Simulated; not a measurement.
# HfO2 (Pnma): relaxation of cell and atoms with r2SCAN

Aim: the relaxation of cell and atoms of HfO2 with r2SCAN.

Program: an electronic-structure code. These are calculated values, not measurements. Logs are shortened: lines on timing, memory, paths and dates and some standing lists are left out, and cuts for length are marked.

### Step 1. The crystal as given

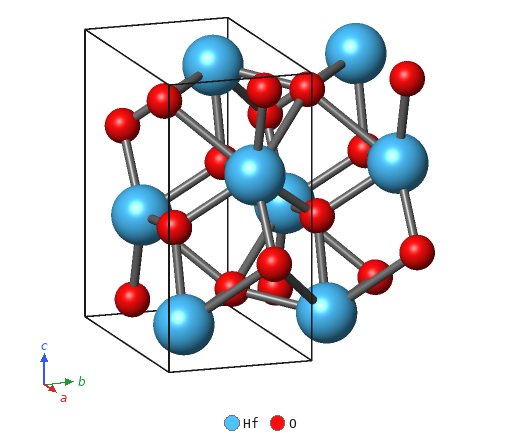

The structure, seen slightly off an axis (hafnium blue, oxygen red).

Measurements of this composition are mostly on another form, of space group No. 14.

### Step 2. Relaxation of cell and atoms, r2SCAN

input.yaml reads:

```yaml
crystal:
  lattice:
    - [5.556395, 0.0, 0.0]
    - [0.0, 3.333597, 0.0]
    - [0.0, 0.0, 6.504995]
  atoms:
    - { symbol: Hf, position: [0.748682, 0.75, 0.607871] }
    - { symbol: Hf, position: [0.251318, 0.25, 0.392129] }
    - { symbol: Hf, position: [0.248682, 0.75, 0.892129] }
    - { symbol: Hf, position: [0.751318, 0.25, 0.107871] }
    - { symbol: O, position: [0.639499, 0.25, 0.4234] }
    - { symbol: O, position: [0.360501, 0.75, 0.5766] }
    - { symbol: O, position: [0.139499, 0.25, 0.0766] }
    - { symbol: O, position: [0.860501, 0.75, 0.9234] }
    - { symbol: O, position: [0.520794, 0.25, 0.841453] }
    - { symbol: O, position: [0.479206, 0.75, 0.158547] }
    - { symbol: O, position: [0.020794, 0.25, 0.658547] }
    - { symbol: O, position: [0.979206, 0.75, 0.341453] }
hamiltonian:
  xc: r2scan
  pseudopotentials: { kind: paw }
kpoints:
  mp_grid: { grid: [5, 8, 4] }
scf:
  occupations: { method: fermi_dirac, width: 0.05 }
output:
  forces: true
  stress: true
  eigenvalues: true
relax:
  f_tol: 0.01
  max_steps: 40
  cell: { stress_tol: 0.05 }
```

Potentials or basis: built-in PAW.

Run with:

```bash
> dft run input.yaml --threads 4 --pin off --max-ram 11264MiB --backend cpu --events-out ev --progress --plain --runs-dir out
```

The log of the run:

```text
Warning: RAYON_NUM_THREADS=4 ignored (pool sized by the plan → 4); use --threads N
Engine: dft, x86_64-unknown-linux-gnu
Pseudopotentials: kind: paw
Pseudopotential: Hf, paw, valence charge 26, recommended cutoff 500 eV (meta_gga), Hf.paw
Pseudopotential: O, paw, valence charge 6, recommended cutoff 500 eV (meta_gga), O.paw
Functional definition: r2SCAN
  parameter k0 = 0.174
  parameter k1 = 0.065
  parameter a1 = 4.9479
  exchange = r2scan_x(k0 = k0, k1 = k1, a1 = a1)
  correlation = r2scan_c
Crystal: 12 atoms, lattice volume = 120.491 Å³
Basis set: ecut = 500 eV, 3043 PW (Γ), exchange–correlation on 180×100×192 points (64 copies of the dense FFT grid, shifted against one another)
Bands: 92, of which v1, the nominal top of the filled ones, is band 76 counted from 1 (75 counted from 0)
Symmetry: 8 space group operations
Space group: Pnma (ITA 62), of the structure as read, at distance tolerance 4.9e-5 Å
k-points: 45 of 160
Non-local potential: Hf, projectors of the file, l = 0: 3, l = 1: 2, l = 2: 2, l = 3: 3
Non-local potential: O, projectors of the file, l = 0: 2, l = 1: 2, l = 2: 1
PAW form: soft (Blöchl's): semilocal exchange-correlation on the pseudo side does not see the compensation charge
PAW frozen core: Hf, regenerated for the run's functional (the file was generated under x = pbe(κ = 0.804, μ = 0.2195149727645171), c = pbe(β = 0.06672455060314922))
PAW frozen core: O, regenerated for the run's functional (the file was generated under x = pbe(κ = 0.804, μ = 0.2195149727645171), c = pbe(β = 0.06672455060314922))
PAW one-centre angular grid: Hf, 974 points (default); XC on 160 Gauss nodes
PAW one-centre angular grid: O, 302 points (default); XC on 160 Gauss nodes
Initial density: superposition of atomic densities (neutral atoms: chi_scale 0, normalization atom), corrected by the library's trained network
Initial wavefunctions: pseudopotential atomic-orbital guess
Functional: x = r2scan, c = r2scan; τ floored in thin density (d = 2e-4 eV/Å³)
SCF iter   1: F=—  HF=-67504.065923 eV  |F-HF|=—  |Δ(HF+E_count)|=         —  Δρ=1.26e-2  dr2=1.68e-1  dr2_τ=8.66e-1  ethr=1.77e-3  ⟨swp⟩=5.5  Hψ=12903  notcnv=0  defer=150
preconditioner: auto → Resta (q_TF=auto, 2.836 Å⁻¹)  ε∞=5.4  [insulator: Δε(μ)=4.067 eV  Ē_g=19.382 eV  σ=0.050 eV  W_gap=1.00  n_scr=42 (ndim 8)  ℏωp=40.6 eV  f_vac=0.000  D(μ)=0.00/eV (n_scr^D=0)  ε∞_Penn≈5.4]
SCF iter   2: F=—  HF=-67504.333464 eV  |F-HF|=—  |Δ(HF+E_count)|=   2.68e-1  Δρ=6.59e-3  dr2=4.36e-2  dr2_τ=6.10e-3  ethr=1.11e-4  ⟨swp⟩=2.0  Hψ=8487  notcnv=0  defer=423
SCF iter   3: F=—  HF=-67504.330669 eV  |F-HF|=—  |Δ(HF+E_count)|=   2.80e-3  Δρ=3.98e-3  dr2=8.42e-3  dr2_τ=2.06e-3  ethr=2.87e-5  ⟨swp⟩=2.0  Hψ=6352  notcnv=0  defer=423
SCF iter   4: F=—  HF=-67504.330842 eV  |F-HF|=—  |Δ(HF+E_count)|=   1.73e-4  Δρ=1.19e-3  dr2=1.19e-3  dr2_τ=1.93e-4  ethr=5.54e-6  ⟨swp⟩=2.0  Hψ=5129  notcnv=0  defer=423
SCF iter   5: F=—  HF=-67504.330860 eV  |F-HF|=—  |Δ(HF+E_count)|=   1.74e-5  Δρ=2.19e-4  dr2=3.74e-5  dr2_τ=6.09e-6  ethr=7.81e-7  ⟨swp⟩=2.0  Hψ=6493  notcnv=0  defer=423
SCF iter   6: F=—  HF=-67504.330883 eV  |F-HF|=—  |Δ(HF+E_count)|=   2.35e-5  Δρ=1.16e-4  dr2=1.13e-5  dr2_τ=2.05e-6  ethr=2.46e-8  ⟨swp⟩=2.0  Hψ=6683  notcnv=0  defer=423
SCF iter   7: F=—  HF=-67504.330882 eV  |F-HF|=—  |Δ(HF+E_count)|=   9.47e-7  Δρ=2.18e-5  dr2=4.64e-7  dr2_τ=9.74e-8  ethr=7.41e-9  ⟨swp⟩=2.0  Hψ=6410  notcnv=0  defer=423
SCF iter   8: F=-67504.330882 eV  HF=-67504.330882 eV  |F-HF|=1.08e-9  |Δ(HF+E_count)|=   1.22e-7  Δρ=5.78e-6  dr2=3.71e-8  dr2_τ=2.87e-9  ethr=6.58e-11  ⟨swp⟩=9.6  Hψ=17808  notcnv=0
SCF 1 converged in 8 iterations: F = -67504.330882 eV  dr2 = 3.71e-8
[... 75 lines left out ...]
  E_hartree    = 9751.348017
  E_xc         = -1726.250088
  E_vxc        = -2023.333068  (∫ρ·V_xc dr)
  E_paw        = -29085.228389  (= ΣΔE_a)
  E_vpaw       = 5401.342858  (= ΣTr[D̂ρ^β])
  E_aug_tail   = 0.008385  (compensation charges beyond the density's cutoff)
  E_vtau       = 109.864522  (kinetic-family band-sum trace: ∫τ·v_τ [+ j·A + Jᵃ·Aᵃ] dr)
  E_ewald      = -23852.335404
  E_core_change = 1.030560  (= ΣΔE_core)
  E_smearing   = -0.000000  (= −TS)
  E_closure    = 0.000000  (closes the sum)
  Σ components = -67504.347874   (vs F -67504.347874, Δ=0.00e0)
--- Forces (eV/Å), atoms counted from 1 ---
  atom   1  Hf    -0.00474621     0.00000000     0.00005203
  atom   2  Hf     0.00474621     0.00000000    -0.00005203
  atom   3  Hf    -0.00474621     0.00000000    -0.00005203
  atom   4  Hf     0.00474621    -0.00000000     0.00005203
  atom   5  O     -0.00261019     0.00000000    -0.00840472
  atom   6  O      0.00261019     0.00000000     0.00840472
  atom   7  O     -0.00261019     0.00000000     0.00840472
  atom   8  O      0.00261019     0.00000000    -0.00840472
  atom   9  O     -0.00147747    -0.00000000    -0.00347283
  atom  10  O      0.00147747    -0.00000000     0.00347283
  atom  11  O     -0.00147747    -0.00000000     0.00347283
  atom  12  O      0.00147747    -0.00000000    -0.00347283
  max |Σ_I F_I| component: 1.73e-18 eV/Å
--- Stress (GPa, compression-positive) ---
        0.024239       0.000000       0.000000
        0.000000       0.005556       0.000000
        0.000000       0.000000      -0.012700
  P = ⅓ Tr σ = 0.0057 GPa (0.057 kbar)
--- Band table (eV; the first three rows and the last of 45) ---
  k-point 0: bands = ["-44.9211", "-44.9005", "-44.9003", "-44.8960", "-13.3719", "-13.2107", "-13.1450", "-13.0230", "-12.9460", "-12.8741", "-12.8583", "-12.7814", "-12.7728", "-12.7622", "-12.7525", "-12.7353", "-2.5138", "-0.8632", "-0.8112", "-0.2982", "0.0121", "0.0546", "0.0882", "0.2848", "6.6851", "6.6998", "6.7095", "6.7139", "6.7140", "6.7164", "6.7184", "6.7205", "6.7259", "6.7261", "6.7265", "6.7335", "6.7347", "6.7362", "6.7408", "6.7446", "6.7468", "6.7508", "6.7569", "6.7606", "6.7655", "6.7700", "6.7722", "6.7749", "6.7798", "6.7835", "6.7989", "6.8022", "12.0938", "12.1320", "12.5422", "12.7783", "12.8502", "13.3097", "13.3387", "13.3458", "13.6944", "13.8919", "13.8956", "14.1328", "14.7205", "14.8596", "14.9288", "15.3645", "15.4985", "15.7509", "16.0790", "16.5081", "16.5395", "17.0579", "17.3142", "17.3626", "21.3382", "22.3367", "22.3971", "22.9307", "23.5938", "23.7432", "23.8229", "24.5178", "24.6356", "24.8088", "24.8444", "25.0876", "25.1268", "25.6041", "25.9019", "25.9054"]
  k-point 1: bands = ["-44.9190", "-44.9064", "-44.8968", "-44.8957", "-13.3346", "-13.1618", "-13.1166", "-13.0982", "-12.9285", "-12.8672", "-12.8487", "-12.8334", "-12.7961", "-12.7592", "-12.7505", "-12.7496", "-2.3141", "-1.1696", "-0.7649", "-0.3425", "0.0885", "0.0947", "0.0979", "0.2654", "6.6862", "6.7020", "6.7084", "6.7148", "6.7182", "6.7199", "6.7233", "6.7257", "6.7257", "6.7262", "6.7303", "6.7341", "6.7343", "6.7351", "6.7402", "6.7412", "6.7495", "6.7502", "6.7525", "6.7574", "6.7655", "6.7674", "6.7691", "6.7711", "6.7752", "6.7781", "6.8055", "6.8122", "11.9159", "12.0214", "12.4530", "12.5176", "12.9864", "13.1119", "13.4970", "13.6525", "13.7301", "13.9184", "14.2826", "14.4680", "14.5105", "14.8440", "14.9994", "15.1650", "15.4778", "15.8801", "16.2033", "16.3444", "16.7556", "16.9324", "17.0520", "17.1843", "21.6708", "22.3802", "22.4736", "23.0346", "23.3589", "23.5051", "23.6243", "23.9401", "24.8510", "24.8595", "25.0502", "25.2802", "25.3193", "25.5346", "25.7706", "26.3631"]
  k-point 2: bands = ["-44.9134", "-44.9134", "-44.8956", "-44.8956", "-13.2387", "-13.2387", "-13.0452", "-13.0452", "-12.9728", "-12.9728", "-12.8242", "-12.8242", "-12.7937", "-12.7937", "-12.7531", "-12.7531", "-1.7953", "-1.7953", "-0.5413", "-0.5413", "0.1102", "0.1102", "0.2050", "0.2050", "6.6924", "6.6924", "6.7164", "6.7164", "6.7236", "6.7236", "6.7252", "6.7252", "6.7297", "6.7297", "6.7301", "6.7301", "6.7337", "6.7337", "6.7439", "6.7439", "6.7477", "6.7477", "6.7578", "6.7578", "6.7635", "6.7635", "6.7667", "6.7667", "6.7699", "6.7699", "6.8150", "6.8150", "11.8448", "11.8448", "12.3361", "12.3361", "13.3419", "13.3419", "13.4163", "13.4163", "13.8997", "13.8997", "14.4125", "14.4125", "14.6878", "14.6878", "15.4220", "15.4220", "15.7299", "15.7299", "16.0422", "16.0422", "16.7968", "16.7968", "16.9840", "16.9840", "22.2372", "22.2372", "22.9566", "22.9566", "23.2248", "23.2248", "23.3238", "23.3238", "24.9350", "24.9350", "25.0597", "25.0597", "25.8762", "25.8762", "26.1663", "26.1663"]
  k-point 44: bands = ["-44.8936", "-44.8936", "-44.8898", "-44.8898", "-13.3359", "-13.3359", "-13.2885", "-13.2885", "-12.9407", "-12.9407", "-12.9407", "-12.9407", "-12.8467", "-12.8467", "-12.8171", "-12.8171", "-0.7808", "-0.7808", "-0.7012", "-0.7012", "-0.0665", "-0.0665", "-0.0567", "-0.0567", "6.7072", "6.7072", "6.7077", "6.7077", "6.7272", "6.7272", "6.7283", "6.7283", "6.7331", "6.7331", "6.7386", "6.7386", "6.7431", "6.7431", "6.7463", "6.7463", "6.7533", "6.7533", "6.7552", "6.7552", "6.7656", "6.7656", "6.7737", "6.7737", "6.7788", "6.7788", "6.7810", "6.7810", "11.7930", "11.7930", "11.9777", "11.9777", "12.7419", "12.7419", "12.8114", "12.8114", "13.8676", "13.8676", "14.3790", "14.3790", "15.6620", "15.6620", "15.6942", "15.6942", "16.0193", "16.0193", "16.1204", "16.1204", "16.5822", "16.5822", "16.6491", "16.6491", "23.5991", "23.5991", "24.0688", "24.0688", "24.2192", "24.2192", "24.3845", "24.3845", "25.2521", "25.2521", "25.5592", "25.5592", "25.8836", "25.8836", "25.8950", "25.8950"]
--- Relaxed structure (5 steps of the walk, 5 accepted, 1 SCFs on fresh bases) ---
  F+E_penalty+E_count = -67504.34787430 eV   max|allowed force component| = 8.405e-3 eV/Å   (the final SCF, on the basis selected at the relaxed cell)
  cell:  # Å, volume = 118.8612 Å³
    - [5.540574553466896, 0.0, 0.0]
    - [0.0, 3.3165459453669803, 0.0]
    - [0.0, 0.0, 6.468437829013466]
  atoms:
    - { symbol: Hf, position: [0.7479150113578105, 0.75, 0.6090289216536735] }
    - { symbol: Hf, position: [0.2520849886421894, 0.25, 0.3909710783463264] }
    - { symbol: Hf, position: [0.24791501135781058, 0.75, 0.8909710783463262] }
    - { symbol: Hf, position: [0.7520849886421898, 0.25, 0.10902892165367355] }
    - { symbol: O, position: [0.6398154627577743, 0.25, 0.42443225830663667] }
    - { symbol: O, position: [0.3601845372422259, 0.75, 0.5755677416933632] }
    - { symbol: O, position: [0.13981546275777423, 0.25, 0.07556774169336329] }
    - { symbol: O, position: [0.8601845372422258, 0.75, 0.9244322583066366] }
    - { symbol: O, position: [0.5225151728301596, 0.25, 0.8404189714774457] }
    - { symbol: O, position: [0.4774848271698405, 0.75, 0.1595810285225542] }
    - { symbol: O, position: [0.022515172830159552, 0.25, 0.6595810285225543] }
    - { symbol: O, position: [0.9774848271698409, 0.75, 0.34041897147744576] }
```

Run time: 2.2 min. Hardware: 4 threads of Intel Xeon at 2.70GHz, shared host; peak memory 1.1 GiB.

What came out:

```
Free energy                  : -67504.3479 eV
Relaxed volume               : 9.91 Å³/atom
Relaxed cell                 : a = 5.541 Å, b = 3.317 Å, c = 6.468 Å, α = 90.00°, β = 90.00°, γ = 90.00°
Space group after relaxing   : Pnma (No. 62)
Energy gained by relaxing    : 1.4 meV/atom
Ionic steps                  : 6
Pressure after relaxing      : 0.0 GPa
Largest force after relaxing : 0.009 eV/Å
Band gap on the k mesh       : 3.98 eV, direct
```

Forces in eV/Å, atoms in the order of the input:
```
Hf  -0.005  0.000  0.000
Hf   0.005  0.000  0.000
Hf  -0.005  0.000  0.000
Hf   0.005  0.000  0.000
O   -0.003  0.000 -0.008
O    0.003  0.000  0.008
O   -0.003  0.000  0.008
O    0.003  0.000 -0.008
O   -0.001  0.000 -0.003
O    0.001  0.000  0.003
O   -0.001  0.000  0.003
O    0.001  0.000 -0.003
```

Step by step:
| step | energy change (eV) | largest force (eV/Å) | volume (Å³) |
| --- | --- | --- | --- |
| 1 | 0.0000 | 0.0393 | 120.49 |
| 2 | -0.0140 | 0.1181 | 118.52 |
| 3 | -0.0170 | 0.0476 | 118.95 |
| 4 | -0.0174 | 0.0240 | 118.97 |
| 5 | -0.0180 | 0.0088 | 118.86 |
| 6 | -0.0170 | 0.0088 | 118.86 |

Final structure:
```
CELL_PARAMETERS angstrom
5.54057 0.00000 0.00000
0.00000 3.31655 0.00000
0.00000 0.00000 6.46844
ATOMIC_POSITIONS crystal
Hf 0.74792 0.75000 0.60903
Hf 0.25208 0.25000 0.39097
Hf 0.24792 0.75000 0.89097
Hf 0.75208 0.25000 0.10903
O 0.63982 0.25000 0.42443
O 0.36018 0.75000 0.57557
O 0.13982 0.25000 0.07557
O 0.86018 0.75000 0.92443
O 0.52252 0.25000 0.84042
O 0.47748 0.75000 0.15958
O 0.02252 0.25000 0.65958
O 0.97748 0.75000 0.34042
```

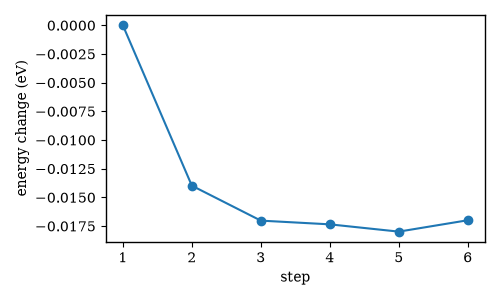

Energy along the run.

Caveat: odd divisions of the mesh miss points on the zone boundary, where band edges often lie, so the gap on the mesh can be too wide; the plane-wave basis is chosen anew once the cell has moved, so the energies of steps on either side of that aren't comparable; spin-orbit coupling is left out, which moves the levels of the heavy elements.
